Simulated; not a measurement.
# HfC: a changed input and its effect

System: HfC (4 atoms in the cell).
Method of run 1: DFT PBEsol, scalar-relativistic, plane waves, PAW, no spin polarisation.

The structure derives from a Materials Project entry. Text and figures count atoms from 1; the logs count them from 0 in places.

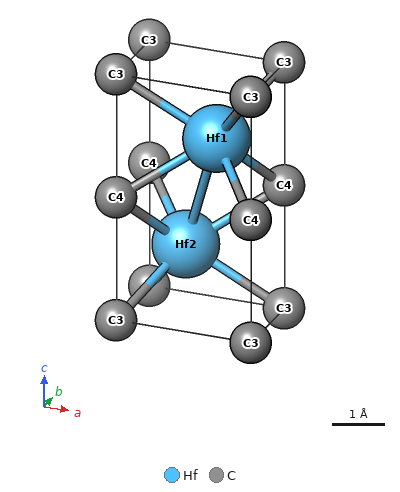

**Figure 1.** The structure (ball-and-stick view of the cell of the calculation, seen slightly off an axis; atoms are numbered from 1 in the order of the input).

## The input, run 1
```yaml
crystal:
  lattice:
    - [3.4401100266, 0.0273446443, 0.0]
    - [-1.6963738566, 2.992879218, 0.0]
    - [0.0, 0.0, 4.9103735003]
  atoms:
    - { symbol: Hf, position: [0.6559090396, 0.3512902615, 0.75] }
    - { symbol: Hf, position: [0.3512902615, 0.6559090396, 0.25] }
    - { symbol: C, position: [-0.0035996506, -0.0035996506, 0.0] }
    - { symbol: C, position: [-0.0035996506, -0.0035996506, 0.5] }
basis:
  ecutwfc: 420
kpoints:
  mp_grid: { grid: [12, 12, 8] }
hamiltonian:
  xc: pbesol
scf:
  occupations: { method: gaussian, width: 0.1 }
output:
  forces: true
  stress: true
  eigenvalues: true
```

Hardware: 1 thread of an x86-64 CPU, shared host.

## Output, shortened to warnings, some set-up lines, iterations and results (run 1)
```
Warning: crystal.lattice misses the space group found at crystal.symmetry.tolerance 1.0e-5 in a digit that the deck types, which is why this is a warning: making the lattice exact moves one of its numbers by a whole unit of that number's last typed decimal, or more. The operation that it misses by the most changes a squared length by the fraction 9.13e-6. The run uses the lattice that is a …
Basis set: ecut = 420 eV, 965 PW (Γ), exchange–correlation on 48×48×72 points (8 copies of the dense FFT grid, shifted against one another)
Symmetry: 4 space group operations
k-points: 215 of 1152 (time reversal used)
Initial density: superposition of atomic densities (neutral atoms: chi_scale 0, normalization atom), corrected by the library's trained network
[...]
SCF iter   1: F=—  HF=-31692.280846 eV  |F-HF|=—  |Δ(HF+E_count)|=         —  Δρ=1.18e-2  dr2=9.52e-2  ethr=1.77e-3  ⟨swp⟩=3.9  Hψ=23806  notcnv=0
SCF iter   2: F=—  HF=-31692.261330 eV  |F-HF|=—  |Δ(HF+E_count)|=   1.95e-2  Δρ=4.44e-3  dr2=1.11e-2  ethr=1.59e-4  ⟨swp⟩=1.3  Hψ=9583  notcnv=0  defer=8
SCF iter   3: F=—  HF=-31692.259567 eV  |F-HF|=—  |Δ(HF+E_count)|=   1.76e-3  Δρ=1.31e-3  dr2=4.46e-4  ethr=1.86e-5  ⟨swp⟩=2.0  Hψ=12111  notcnv=0  defer=8
SCF iter   4: F=—  HF=-31692.259326 eV  |F-HF|=—  |Δ(HF+E_count)|=   2.42e-4  Δρ=8.71e-4  dr2=1.62e-4  ethr=7.43e-7  ⟨swp⟩=2.0  Hψ=13860  notcnv=0  defer=8
SCF iter   5: F=—  HF=-31692.259371 eV  |F-HF|=—  |Δ(HF+E_count)|=   4.48e-5  Δρ=1.48e-4  dr2=8.44e-6  ethr=2.69e-7  ⟨swp⟩=2.0  Hψ=13604  notcnv=0  defer=8
SCF iter   6: F=—  HF=-31692.259359 eV  |F-HF|=—  |Δ(HF+E_count)|=   1.17e-5  Δρ=3.04e-5  dr2=3.55e-7  ethr=1.41e-8  ⟨swp⟩=2.0  Hψ=13848  notcnv=0  defer=10
SCF iter   7: F=—  HF=-31692.259359 eV  |F-HF|=—  |Δ(HF+E_count)|=   3.99e-8  Δρ=7.96e-6  dr2=4.44e-8  ethr=1.67e-10  ⟨swp⟩=9.8  Hψ=38283  notcnv=0
SCF iter   8: F=-31692.259359 eV  HF=-31692.259359 eV  |F-HF|=7.03e-9  |Δ(HF+E_count)|=   6.05e-8  Δρ=3.03e-6  dr2=5.97e-9  ethr=7.40e-11  ⟨swp⟩=5.1  Hψ=30664  notcnv=0
SCF 1 converged in 8 iterations: F = -31692.259359 eV  dr2 = 5.97e-9
SCF converged after 8 iterations
Free energy (F): -31692.259359 eV
Harris-Foulkes:  -31692.259359 eV  (|F-HF|=7.03e-9)
Internal energy: -31692.257065 eV  (E = F + TS)
E sigma→0 (E₀):  -31692.258212 eV
Entropy (-TS):   -0.002293 eV (-0.573 meV/atom)
Fermi energy:    20.461833 eV
--- Per-component energies (eV) ---
  E_band       = 207.440603
  E_kinetic    = 1020.312326
  E_local      = -10078.947968  (includes V_loc(G=0)·N_el)
  E_nonlocal   = -2423.071103
  E_hartree    = 4756.842306
  E_xc         = -691.538294
  E_vxc        = -651.793949  (∫ρ·V_xc dr)
  E_paw        = -13804.035166  (= ΣΔE_a)
  E_vpaw       = 2827.251654  (= ΣTr[D̂ρ^β])
  E_aug_tail   = 0.000010  (compensation charges beyond the density's cutoff)
  E_ewald      = -10474.363559
  E_core_change = 2.544384  (= ΣΔE_core)
  E_smearing   = -0.002293  (= −TS)
  E_closure    = 0.000000  (closes the sum)
  Σ components = -31692.259359   (vs F -31692.259359, Δ=0.00e0)
--- Forces (eV/Å), atoms counted from 1 ---
  atom   1  Hf     0.99113795    -1.02854236     0.00000000
  atom   2  Hf    -1.38631280     0.34407940     0.00000000
  atom   3  C      0.19759137     0.34223832    -0.00000000
  atom   4  C      0.19759137     0.34223832     0.00000000
  max |Σ_I F_I| component: 1.37e-5 eV/Å
--- Stress (GPa, compression-positive) ---
      -14.685043      -2.732043      -0.000000
       -2.732043     -17.839735       0.000000
       -0.000000       0.000000       4.616325
  P = ⅓ Tr σ = -9.3028 GPa (-93.028 kbar)
```

For run 2 the input was changed thus:
```diff
-    - [3.4401100266, 0.0273446443, 0.0]
-    - [-1.6963738566, 2.992879218, 0.0]
-    - [0.0, 0.0, 4.9103735003]
+    - [3.3428660531, 0.0, 0.0]
+    - [-1.6714330265, 2.8950069234, 0.0]
+    - [0.0, 0.0, 5.202714]
-    - { symbol: Hf, position: [0.6559090396, 0.3512902615, 0.75] }
-    - { symbol: Hf, position: [0.3512902615, 0.6559090396, 0.25] }
-    - { symbol: C, position: [-0.0035996506, -0.0035996506, 0.0] }
-    - { symbol: C, position: [-0.0035996506, -0.0035996506, 0.5] }
+    - { symbol: Hf, position: [0.66666667, 0.33333333, 0.75] }
+    - { symbol: Hf, position: [0.33333333, 0.66666667, 0.25] }
+    - { symbol: C, position: [0.0259066738, 0.0518133476, 0.0] }
+    - { symbol: C, position: [0.0, 0.0, 0.5] }
```

What does this change do to the results?

With the same functional and potentials, run 2 lies 58.3 meV per atom lower. The pressure goes from −9.30 to −6.25 GPa. The largest force goes from 1.428 to 1.862 eV/Å. The volume per atom goes from 12.70 to 12.59 Å³. The number of SCF iterations is the same. The irreducible k-points go from 215 to 320. The plane waves at Γ go from 965 to 977.

## Output, shortened to warnings, some set-up lines, iterations and results (run 2)
```
Basis set: ecut = 420 eV, 977 PW (Γ), exchange–correlation on 48×48×72 points (8 copies of the dense FFT grid, shifted against one another)
Symmetry: 2 space group operations
k-points: 320 of 1152 (time reversal used)
Initial density: superposition of atomic densities (neutral atoms: chi_scale 0, normalization atom), corrected by the library's trained network
[...]
SCF iter   1: F=—  HF=-31692.523720 eV  |F-HF|=—  |Δ(HF+E_count)|=         —  Δρ=1.48e-2  dr2=1.34e-1  ethr=1.77e-3  ⟨swp⟩=4.2  Hψ=35772  notcnv=0
SCF iter   2: F=—  HF=-31692.496162 eV  |F-HF|=—  |Δ(HF+E_count)|=   2.76e-2  Δρ=5.92e-3  dr2=1.67e-2  ethr=2.23e-4  ⟨swp⟩=1.5  Hψ=14332  notcnv=0  defer=29
SCF iter   3: F=—  HF=-31692.493126 eV  |F-HF|=—  |Δ(HF+E_count)|=   3.04e-3  Δρ=1.78e-3  dr2=9.67e-4  ethr=2.79e-5  ⟨swp⟩=2.0  Hψ=18081  notcnv=0  defer=29
SCF iter   4: F=—  HF=-31692.492619 eV  |F-HF|=—  |Δ(HF+E_count)|=   5.07e-4  Δρ=1.10e-3  dr2=3.86e-4  ethr=1.61e-6  ⟨swp⟩=2.0  Hψ=20651  notcnv=0  defer=29
SCF iter   5: F=—  HF=-31692.492567 eV  |F-HF|=—  |Δ(HF+E_count)|=   5.28e-5  Δρ=2.29e-4  dr2=3.30e-5  ethr=6.44e-7  ⟨swp⟩=2.0  Hψ=14665  notcnv=0  defer=29
SCF iter   6: F=—  HF=-31692.492584 eV  |F-HF|=—  |Δ(HF+E_count)|=   1.72e-5  Δρ=5.09e-5  dr2=1.73e-6  ethr=5.51e-8  ⟨swp⟩=2.1  Hψ=20287  notcnv=0  defer=40
SCF iter   7: F=—  HF=-31692.492583 eV  |F-HF|=—  |Δ(HF+E_count)|=   1.91e-7  Δρ=1.42e-5  dr2=1.47e-7  ethr=2.88e-9  ⟨swp⟩=2.1  Hψ=20277  notcnv=0  defer=40
SCF iter   8: F=-31692.492583 eV  HF=-31692.492583 eV  |F-HF|=1.04e-7  |Δ(HF+E_count)|=   1.22e-7  Δρ=7.64e-6  dr2=4.38e-8  ethr=1.67e-10  ⟨swp⟩=10.5  Hψ=59648  notcnv=0
SCF 1 converged in 8 iterations: F = -31692.492583 eV  dr2 = 4.38e-8
SCF converged after 8 iterations
Free energy (F): -31692.492583 eV
Harris-Foulkes:  -31692.492583 eV  (|F-HF|=1.04e-7)
Internal energy: -31692.489918 eV  (E = F + TS)
E sigma→0 (E₀):  -31692.491251 eV
Entropy (-TS):   -0.002665 eV (-0.666 meV/atom)
Fermi energy:    20.472552 eV
--- Per-component energies (eV) ---
  E_band       = 218.703573
  E_kinetic    = 1022.346815
  E_local      = -10010.449007  (includes V_loc(G=0)·N_el)
  E_nonlocal   = -2422.616750
  E_hartree    = 4727.809907
  E_xc         = -692.174397
  E_vxc        = -652.599411  (∫ρ·V_xc dr)
  E_paw        = -13804.479562  (= ΣΔE_a)
  E_vpaw       = 2826.404687  (= ΣTr[D̂ρ^β])
  E_aug_tail   = 0.000010  (compensation charges beyond the density's cutoff)
  E_ewald      = -10515.471319
  E_core_change = 2.544384  (= ΣΔE_core)
  E_smearing   = -0.002665  (= −TS)
  E_closure    = -0.000000  (closes the sum)
  Σ components = -31692.492583   (vs F -31692.492583, Δ=0.00e0)
--- Forces (eV/Å), atoms counted from 1 ---
  atom   1  Hf     0.00000000     1.03158015    -0.14990311
  atom   2  Hf     0.00000000     1.26937167     0.16367356
  atom   3  C     -0.00000000    -1.86162465    -0.01765600
  atom   4  C     -0.00000000    -0.43933927     0.00388390
  max |Σ_I F_I| component: 1.21e-5 eV/Å
--- Stress (GPa, compression-positive) ---
       -7.065518       0.000000       0.000000
        0.000000      -7.059171       0.980584
        0.000000       0.980584      -4.630727
  P = ⅓ Tr σ = -6.2518 GPa (-62.518 kbar)
```

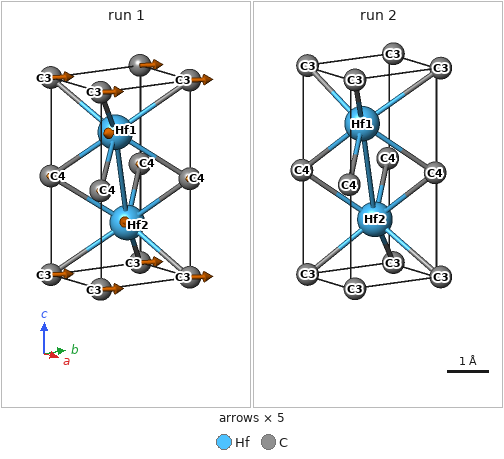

**Figure 2.** The two input geometries at one scale (ball-and-stick view of the cell of the calculation, seen slightly off an axis). The orange arrows on the first give the shifts of the atoms relative to the cell, with their mean removed, magnified 5 times. C3 moves most relative to the cell: 0.12 Å. Largest moves by element: C 0.12 Å, Hf 0.11 Å. (The mean shift of all atoms is removed.) The drawn cell changes as follows: a = b 3.440 → 3.343 Å (−2.8 %), c 4.910 → 5.203 Å (+6.0 %), γ 119.1° → 120.0°; the volume changes by −0.9 %. Among the contacts that change: Hf1–Hf2 3.048 → 3.239 Å, Hf1–C3 2.297 → 2.453 Å, Hf2–C3 2.335 → 2.205 Å, Hf1–C4 2.400 → 2.327 Å.

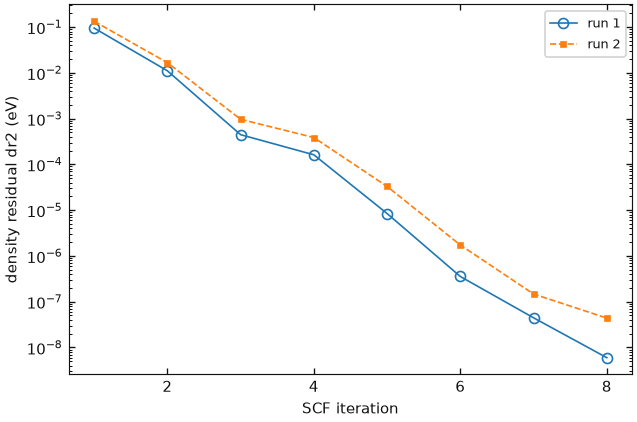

**Figure 3.** Convergence of the two runs: density residual dr2 against the SCF iteration. Run 1 takes 8 iterations in all, and run 2 takes 8.

## The two runs side by side

| quantity | run 1 | run 2 |
| --- | --- | --- |
| outcome | converged | converged |
| free energy per atom (eV) | −7923.0648 | −7923.1231 |
| energy per atom, smearing taken to zero (eV) | −7923.0646 | −7923.1228 |
| gap on the mesh (eV) | 0.00 | 0.00 |
| pressure (GPa) | −9.30 | −6.25 |
| volume per atom (Å³) | 12.70 | 12.59 |
| largest force (eV/Å) | 1.428 | 1.862 |
| SCF iterations | 8 | 8 |
| irreducible k-points | 215 | 320 |
| plane waves at Γ | 965 | 977 |
| wall time (shared host) | 56 s | 70 s |

For both runs: Spin–orbit coupling is left out, which matters for Hf. For run 1: Warnings: the structure was made exactly symmetric. For run 2: The cell is under a tension of 6.3 GPa at this level, so it is not at its volume of zero pressure.
